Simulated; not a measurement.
Run report: EuCo$_{2}$P$_{2}$, geometry relaxation (part 3 of 3)

The same run, continued: EuCo$_{2}$P$_{2}$ (10 atoms in the cell); DFT PBE+U, scalar-relativistic, plane waves, PAW, Ueff = 6 eV on Eu f, spin-polarised; cutoff 420 eV, 10×10×4 k-mesh, Gaussian smearing of 0.05 eV, collinear spins. The structure derives from a Materials Project entry.

Geometry of the input (Å; fractional positions):
```
3.7815  0.0000  0.0000
0.0000  3.7815  0.0000
0.0000  0.0000  10.8699
Eu 0.0000  0.0000  0.0002
Co 0.0000  0.5000  0.2501
Co 0.5000  0.0000  0.2501
P  0.0000  0.0000  0.6484
P  0.0000  0.0000  0.3513
Eu 0.5000  0.5000  0.5002
Co 0.5000  1.0000  0.7501
Co 1.0000  0.5000  0.7501
P  0.5000  0.5000  1.1484
P  0.5000  0.5000  0.8513
```

## Output, continued
```
--- PAW observables at the nuclei: V_zz in 10²¹ V/m², potentials from the cell's mean, atoms counted from 1 ---
  atom   1  Eu V_zz =    -3.810301   η = 0.0000   by run symmetry: allowed   C_q = -83.1958 MHz
            electrostatic potential = -11501.760039 V   contact ρ = 3677731.547752 e/Å³   contact ρ_s (e/Å³): all electrons +6.613781, valence +66.555537
  atom   2  Co V_zz =    -1.238226   η = 0.0241   by run symmetry: allowed   C_q = -12.5749 MHz
            electrostatic potential = -3389.601167 V   contact ρ = 114690.198980 e/Å³   contact ρ_s (e/Å³): all electrons +0.176697, valence +1.279096
  atom   3  Co V_zz =    -1.238226   η = 0.0241   by run symmetry: allowed   C_q = -12.5749 MHz
            electrostatic potential = -3389.601167 V   contact ρ = 114690.198980 e/Å³   contact ρ_s (e/Å³): all electrons +0.176697, valence +1.279096
  atom   4  P  V_zz =    +1.798594   η = 0.0000   by run symmetry: allowed
            electrostatic potential = -1500.878955 V   contact ρ = 16019.936630 e/Å³   contact ρ_s (e/Å³): all electrons +0.397486, valence +0.379351
  atom   5  P  V_zz =    +1.755361   η = 0.0000   by run symmetry: allowed
            electrostatic potential = -1500.881002 V   contact ρ = 16019.913470 e/Å³   contact ρ_s (e/Å³): all electrons +0.552785, valence +0.526151
  atom   6  Eu V_zz =    -3.810282   η = 0.0000   by run symmetry: allowed   C_q = -83.1954 MHz
            electrostatic potential = -11501.760036 V   contact ρ = 3677731.547700 e/Å³   contact ρ_s (e/Å³): all electrons -6.613696, valence -66.555451
  atom   7  Co V_zz =    -1.238668   η = 0.0240   by run symmetry: allowed   C_q = -12.5794 MHz
            electrostatic potential = -3389.601210 V   contact ρ = 114690.199589 e/Å³   contact ρ_s (e/Å³): all electrons -0.176735, valence -1.279230
  atom   8  Co V_zz =    -1.238668   η = 0.0240   by run symmetry: allowed   C_q = -12.5794 MHz
            electrostatic potential = -3389.601210 V   contact ρ = 114690.199589 e/Å³   contact ρ_s (e/Å³): all electrons -0.176735, valence -1.279230
  atom   9  P  V_zz =    +1.798600   η = 0.0000   by run symmetry: allowed
            electrostatic potential = -1500.878880 V   contact ρ = 16019.937183 e/Å³   contact ρ_s (e/Å³): all electrons -0.397417, valence -0.379283
  atom  10  P  V_zz =    +1.755370   η = 0.0000   by run symmetry: allowed
            electrostatic potential = -1500.881074 V   contact ρ = 16019.912940 e/Å³   contact ρ_s (e/Å³): all electrons -0.552870, valence -0.526232
--- Band table (eV; the first three rows and the last of 126) ---
  k-point 0 ↑: bands = ["-80.9808", "-80.9662", "-80.4647", "-80.4498", "-44.4256", "-44.4256", "-44.3468", "-44.3468", "-44.0850", "-44.0681", "-43.8612", "-43.8612", "-43.7817", "-43.7817", "-43.7060", "-43.6888", "-25.8885", "-22.7806", "-4.8641", "-4.6810", "-4.6810", "-2.6558", "-2.3376", "-2.3376", "1.3735", "2.1057", "3.0283", "3.9515", "8.1388", "8.6789", "10.0163", "10.0163", "10.1246", "10.1920", "10.1920", "10.1978", "10.6652", "10.8068", "10.8068", "10.8771", "10.8771", "11.3286", "12.0947", "12.3365", "12.4054", "12.4054", "12.5344", "12.5644", "12.5644", "12.5747", "12.9149", "13.0654", "13.1428", "13.3842", "13.4916", "13.4916", "13.6325", "13.6880", "13.8863", "13.8863", "14.5351", "14.6061", "14.7642", "15.6644", "16.5231", "16.5231", "16.7195", "16.7195", "17.7100", "18.0319", "18.1865", "18.6921", "18.9922", "19.3467", "19.5505", "19.5836", "19.8468", "19.8468", "20.0094", "20.5209", "20.5691", "20.5691", "20.6463", "20.6463"]
  k-point 1 ↑: bands = ["-80.9808", "-80.9662", "-80.4647", "-80.4498", "-44.4256", "-44.4256", "-44.3468", "-44.3468", "-44.0850", "-44.0681", "-43.8612", "-43.8612", "-43.7817", "-43.7817", "-43.7060", "-43.6888", "-25.8885", "-22.7806", "-4.8639", "-4.6810", "-4.6810", "-2.6566", "-2.3376", "-2.3376", "1.4499", "1.9410", "3.2151", "3.8403", "8.2432", "8.6344", "10.0219", "10.0219", "10.0848", "10.1633", "10.1848", "10.1848", "10.6652", "10.8004", "10.8004", "10.8851", "10.8851", "11.3286", "12.0774", "12.3949", "12.4051", "12.4051", "12.5321", "12.5638", "12.5638", "12.5746", "12.9383", "12.9733", "13.1507", "13.3874", "13.4316", "13.5204", "13.5204", "13.6325", "13.8525", "13.8525", "14.5351", "14.7208", "15.3424", "15.5877", "16.5280", "16.5280", "16.7254", "16.7254", "17.4805", "17.7552", "18.2116", "18.7407", "18.9941", "19.1725", "19.3393", "19.7609", "19.7609", "19.9550", "20.0062", "20.5144", "20.5144", "20.5174", "20.9664", "20.9664"]
  k-point 2 ↑: bands = ["-80.9809", "-80.9662", "-80.4647", "-80.4498", "-44.4256", "-44.4256", "-44.3468", "-44.3468", "-44.0850", "-44.0681", "-43.8612", "-43.8612", "-43.7817", "-43.7817", "-43.7060", "-43.6888", "-25.8885", "-22.7806", "-4.8638", "-4.6810", "-4.6810", "-2.6574", "-2.3376", "-2.3376", "1.6427", "1.6800", "3.5319", "3.5793", "8.4326", "8.5051", "10.0279", "10.0279", "10.0450", "10.1284", "10.1772", "10.1772", "10.6652", "10.7951", "10.7951", "10.8919", "10.8919", "11.3286", "12.0639", "12.4047", "12.4047", "12.4636", "12.5297", "12.5633", "12.5633", "12.5746", "12.8772", "12.9784", "13.1532", "13.2459", "13.3896", "13.5564", "13.5564", "13.6325", "13.8115", "13.8115", "14.5351", "14.8549", "15.4880", "16.3053", "16.5332", "16.5332", "16.5582", "16.7309", "16.7309", "17.7641", "18.0738", "18.8251", "18.9961", "19.1308", "19.5788", "19.7026", "19.7026", "19.8073", "20.0029", "20.4693", "20.4693", "20.4948", "20.9032", "21.5211"]
  k-point 62 ↓: bands = ["-80.9736", "-80.9736", "-80.4573", "-80.4573", "-44.4415", "-44.4277", "-44.3468", "-44.3331", "-44.0764", "-44.0764", "-43.8753", "-43.8665", "-43.7786", "-43.7697", "-43.6972", "-43.6972", "-25.8511", "-22.7311", "-5.0163", "-5.0163", "-4.7124", "-2.7642", "-2.7642", "-2.4010", "3.2631", "3.2739", "3.8450", "3.8727", "8.0209", "8.0209", "8.1338", "8.1338", "10.1227", "10.1596", "10.5128", "10.5128", "10.5834", "10.5834", "11.1168", "11.1756", "11.7431", "11.7431", "11.8222", "11.9245", "12.1708", "12.1708", "12.3408", "12.4019", "12.4019", "12.4799", "12.4799", "12.5258", "12.6213", "12.9226", "12.9607", "12.9680", "12.9680", "13.1215", "13.1215", "13.2276", "13.2690", "13.4267", "13.8444", "14.0763", "14.0763", "14.7687", "14.7687", "18.5925", "19.1057", "19.4291", "19.4291", "19.6217", "19.6217", "19.8458", "20.0908", "21.1714", "21.3271", "21.4652", "21.4652", "21.9365", "21.9365", "22.0298", "22.4202", "22.5330"]
Occupation matrices written to [file]
--- Relaxed structure (4 steps of the walk, 4 accepted, 0 SCFs on fresh bases) ---
  F+E_penalty+E_count = -41068.50780166 eV   max|allowed force component| = 3.140e-3 eV/Å
  atoms:
    - { symbol: Eu, position: [-1.0981457028840973e-20, 6.238941463065532e-35, 0.00016592392854063046] }
    - { symbol: Co, position: [-4.306513091188754e-21, 0.49999999999999994, 0.25004848588530637] }
    - { symbol: Co, position: [0.49999999999999994, 1.1459280238283635e-35, 0.25004848588530637] }
    - { symbol: P, position: [-1.6285837546155146e-18, -1.4005786957902216e-35, 0.6454404453011107] }
    - { symbol: P, position: [1.6429757869103614e-18, -3.9470854154088064e-35, 0.3542874016453287] }
    - { symbol: Eu, position: [0.49999999999999994, 0.49999999999999994, 0.500185765528256] }
    - { symbol: Co, position: [0.49999999999999994, 0.9999999999999999, 0.7500486636385283] }
    - { symbol: Co, position: [0.9999999999999999, 0.49999999999999994, 0.7500486636385283] }
    - { symbol: P, position: [0.49999999999999994, 0.49999999999999994, 1.1454393014040027] }
    - { symbol: P, position: [0.49999999999999994, 0.49999999999999994, 0.8542868631450924] }
--- Löwdin populations: 10 sites ---
  site symbol       q [e]    m [muB]
     0     Eu     17.2086     7.1099
     1     Co     16.5517     0.4183
     2     Co     16.5517     0.4183
     3      P      5.0698     0.0167
     4      P      5.0702     0.0562
     5     Eu     17.2085    -7.1099
     6     Co     16.5517    -0.4183
     7     Co     16.5517    -0.4183
     8      P      5.0698    -0.0167
     9      P      5.0702    -0.0562
  spilling = 0.008986 (of n_electrons = 122.000000)
```

## File populations.tsv
```
# site	symbol	l	j	q_up	q_dn
# orbitals = lowdin
# n_electrons = 122.000000
# spilling = 0.008986
# projection_atom_Eu: [Kr 4d10] 4f7 5s2 5p6 5d0 6s2
# projection_atom_Co: [Ne] 3s2 3p6 3d7 4s2
# projection_atom_P: [Ne] 3s2 3p3
0	Eu	0_5S	-	0.973736	0.976529
0	Eu	0_6S	-	0.225993	0.202410
0	Eu	1_5P	-	2.989188	2.980883
0	Eu	2_5D	-	1.032198	0.866020
0	Eu	3_4F	-	6.938087	0.023507
1	Co	0_3S	-	0.986666	0.986711
1	Co	0_4S	-	0.274055	0.267294
1	Co	1_3P	-	2.996705	2.996637
1	Co	2_3D	-	4.227556	3.816036
2	Co	0_3S	-	0.986666	0.986711
2	Co	0_4S	-	0.274055	0.267294
2	Co	1_3P	-	2.996705	2.996637
2	Co	2_3D	-	4.227556	3.816036
3	P	0_3S	-	0.728697	0.722968
3	P	1_3P	-	1.814532	1.803579
4	P	0_3S	-	0.730079	0.721828
4	P	1_3P	-	1.833138	1.785159
5	Eu	0_5S	-	0.976529	0.973736
5	Eu	0_6S	-	0.202410	0.225993
5	Eu	1_5P	-	2.980882	2.989188
5	Eu	2_5D	-	0.866018	1.032199
5	Eu	3_4F	-	0.023507	6.938087
6	Co	0_3S	-	0.986710	0.986665
6	Co	0_4S	-	0.267290	0.274051
6	Co	1_3P	-	2.996637	2.996705
6	Co	2_3D	-	3.816021	4.227577
7	Co	0_3S	-	0.986710	0.986665
7	Co	0_4S	-	0.267290	0.274051
7	Co	1_3P	-	2.996637	2.996705
7	Co	2_3D	-	3.816021	4.227577
8	P	0_3S	-	0.722989	0.728718
8	P	1_3P	-	1.803580	1.814533
9	P	0_3S	-	0.721807	0.730058
9	P	1_3P	-	1.785154	1.833140
```

## Trajectory as extended XYZ (Å, eV, eV/Å), 4 frames, from step=1 to step=4
```
10
Lattice="3.7815 0.0000 0.0000 0.0000 3.7815 0.0000 0.0000 0.0000 10.8699" Properties=species:S:1:pos:R:3:forces:R:3 step=1 energy=-41068.47721
Eu    0.0000    0.0000    0.0020    0.0000   0.0000  -0.0024
Co    0.0000    1.8908    2.7181    0.0000   0.0000  -0.0046
Co    1.8908    0.0000    2.7181    0.0000   0.0000  -0.0046
P     0.0000    0.0000    7.0476    0.0000   0.0000  -0.4741
P     0.0000    0.0000    3.8191    0.0000   0.0000   0.4858
Eu    1.8908    1.8908    5.4370    0.0000   0.0000  -0.0026
Co    1.8908    3.7815    8.1530    0.0000   0.0000  -0.0046
Co    3.7815    1.8908    8.1530    0.0000   0.0000  -0.0046
P     1.8908    1.8908   12.4825    0.0000   0.0000  -0.4741
P     1.8908    1.8908    9.2540    0.0000   0.0000   0.4858
10
Lattice="3.7815 0.0000 0.0000 0.0000 3.7815 0.0000 0.0000 0.0000 10.8699" Properties=species:S:1:pos:R:3:forces:R:3 step=2 energy=-41068.50344
Eu    0.0000    0.0000    0.0015    0.0000   0.0000   0.0009
Co    0.0000    1.8908    2.7181    0.0000   0.0000  -0.0010
Co    1.8908    0.0000    2.7181    0.0000   0.0000  -0.0010
P     0.0000    0.0000    7.0280    0.0000   0.0000  -0.1799
P     0.0000    0.0000    3.8392    0.0000   0.0000   0.1808
Eu    1.8908    1.8908    5.4364    0.0000   0.0000   0.0014
Co    1.8908    3.7815    8.1531    0.0000   0.0000  -0.0010
Co    3.7815    1.8908    8.1531    0.0000   0.0000  -0.0010
P     1.8908    1.8908   12.4629    0.0000   0.0000  -0.1799
P     1.8908    1.8908    9.2742    0.0000   0.0000   0.1808
10
Lattice="3.7815 0.0000 0.0000 0.0000 3.7815 0.0000 0.0000 0.0000 10.8699" Properties=species:S:1:pos:R:3:forces:R:3 step=3 energy=-41068.50780
Eu    0.0000    0.0000    0.0018    0.0000   0.0000  -0.0019
Co    0.0000    1.8908    2.7180    0.0000   0.0000   0.0010
Co    1.8908    0.0000    2.7180    0.0000   0.0000   0.0010
P     0.0000    0.0000    7.0159    0.0000   0.0000  -0.0015
P     0.0000    0.0000    3.8511    0.0000   0.0000   0.0020
Eu    1.8908    1.8908    5.4370    0.0000   0.0000  -0.0031
Co    1.8908    3.7815    8.1530    0.0000   0.0000   0.0010
Co    3.7815    1.8908    8.1530    0.0000   0.0000   0.0010
P     1.8908    1.8908   12.4508    0.0000   0.0000  -0.0014
P     1.8908    1.8908    9.2860    0.0000   0.0000   0.0020
10
Lattice="3.7815 0.0000 0.0000 0.0000 3.7815 0.0000 0.0000 0.0000 10.8699" Properties=species:S:1:pos:R:3:forces:R:3 step=4 energy=-41068.50780
Eu    0.0000    0.0000    0.0018    0.0000   0.0000  -0.0019
Co    0.0000    1.8908    2.7180    0.0000   0.0000   0.0010
Co    1.8908    0.0000    2.7180    0.0000   0.0000   0.0010
P     0.0000    0.0000    7.0159    0.0000   0.0000  -0.0014
P     0.0000    0.0000    3.8511    0.0000   0.0000   0.0020
Eu    1.8908    1.8908    5.4370    0.0000   0.0000  -0.0031
Co    1.8908    3.7815    8.1530    0.0000   0.0000   0.0010
Co    3.7815    1.8908    8.1530    0.0000   0.0000   0.0010
P     1.8908    1.8908   12.4508    0.0000   0.0000  -0.0014
P     1.8908    1.8908    9.2860    0.0000   0.0000   0.0020
```

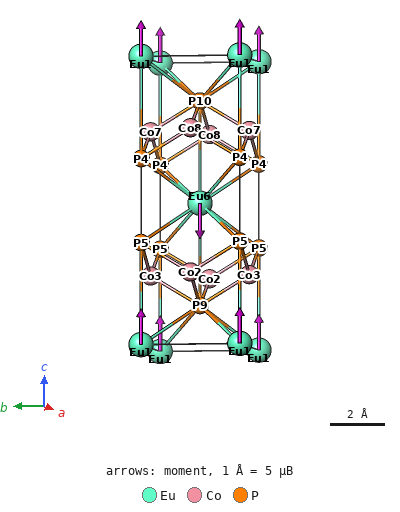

Fig. 1: Magnetic moments of the sites as pink arrows (ball-and-stick view of the cell of the calculation, seen at an oblique angle; atoms are numbered from 1 in the order of the input); small moments hardly show. The run is collinear, so the axis drawn is arbitrary. Site moments: Eu1 (6.87 μB); Eu6 (−6.87 μB); Co7, Co8 (−0.42 μB); Co2, Co3 (0.42 μB). They are counted near the atoms and needn't add up to the moment of the cell.

The PBE+U relaxation behind this (10 atoms in its input) took 10 min on 4 threads of AMD EPYC (Zen 3), with a peak memory of 1.8 GiB. Launch command: `dft run input.yaml --threads 4 --pin off --max-ram 10240MiB --backend cpu --events-out ev --progress --plain --runs-dir out`. The host was shared with other jobs. The program was a development build.
